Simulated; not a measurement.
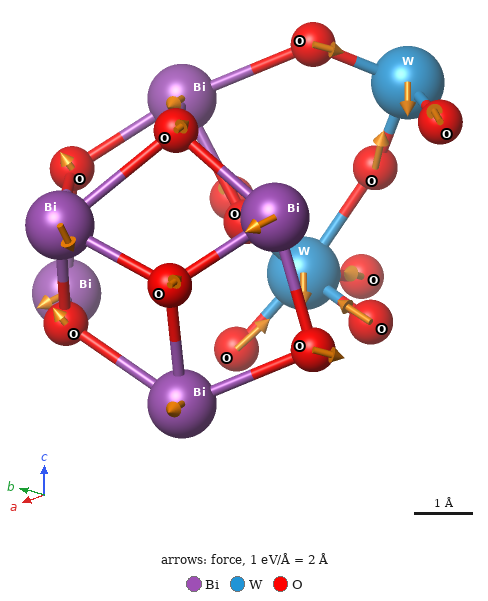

Starting geometry of crystalline Bi2WO6 (built on the database structure type) with the computed forces as orange arrows. A ball-and-stick model of the atoms within 4.2 Å of the atom that moves most (axes of the conventional cell (2 times the calculation's cell)), seen from a free direction. Lengths and directions refer to the drawn axes.

Level of theory: DFT, r2SCAN, plane waves, PAW. Settings: plane-wave cutoff 500 eV; k-point mesh 4 × 4 × 4; occupations fermi dirac; smearing width 0.02 eV; no spin polarisation; cell and atoms relaxed; force threshold 0.005 eV/Å.

### Is this structure relaxed? If not, where do the atoms go?

It isn't relaxed: the largest force vector, on O atoms, is 0.40 eV/Å. The final displacements have little in common with the starting forces (cosine between the two patterns −0.18). The largest moves relative to the cell, 0.087 Å, are those of O atoms. Largest moves by element: O 0.087 Å, Bi 0.046 Å, W 0.015 Å. Cell: a 5.567 → 5.496 Å (−1.3 %), b 16.841 → 16.561 Å (−1.7 %), c 5.615 → 5.518 Å (−1.7 %). Volume −4.6 %. Near-neighbour distances that change, for instance: O–W 2.243 → 2.171 Å, Bi–O 2.360 → 2.328 Å, Bi–O 2.278 → 2.247 Å, Bi–O 2.619 → 2.588 Å. Bond angles that change, for instance: O–Bi–O 85.1° → 81.6°, O–Bi–O 160.8° → 157.5°, W–O–W 155.6° → 158.4°. The space group stays Aea2 (No. 41). Over 8 accepted moves (11 points after the start) the energy falls by 9.3 meV per atom. Largest force component: 0.31 eV/Å at the start, 0.0014 eV/Å at the end. The pressure goes from −5.08 to 0.02 GPa. The line search rejected the trial steps at points 7, 9 of the run, counted from 0. At 1 point the geometry stayed and the basis and grid were re-selected for the new cell (energy shift of 0.4 meV per atom at most each time). The run took 22 s on 1 × NVIDIA H100 80GB HBM3 with 4 threads of AMD EPYC 7R13 Processor (Zen 3), with other jobs on the host, peak memory 1.9 GiB.
